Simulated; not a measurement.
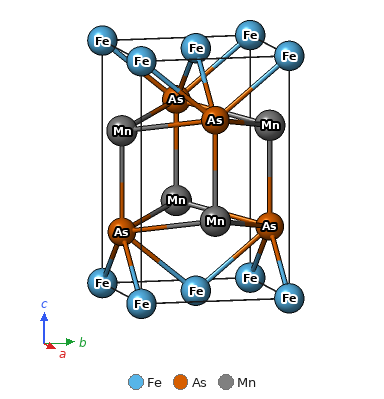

A ball-and-stick picture of a crystal structure, seen slightly off an axis. The wireframe shows the conventional unit cell.

**Which compound is drawn?**

MnFeAs. The cell holds 2 Mn, 2 Fe, 2 As, counting shared atoms by their share.

**Identify the space group.**

P4/nmm (No. 129), with Fe on 2a, As on 2c and Mn on 2c.

**Structure type?**

PbFCl type.

**Does the bonding give isolated units, chains, sheets or a framework?**

The bonds build a three-dimensional framework.

The initial geometry was a structure as deposited in the Crystallography Open Database. Earlier steps of the study may have refined or changed the cell and positions. An electronic-structure calculation with the program was run on it.

At this level of theory the cell isn't at rest (compressed, at 29 GPa and force components up to 1.3 eV/Å), so its distances can differ from those at equilibrium, the more so the softer the solid.

Time and hardware: the run behind this (6 atoms in its input) took 3.7 min (wall time) on 2 threads (processor not recorded). The program was a development build.
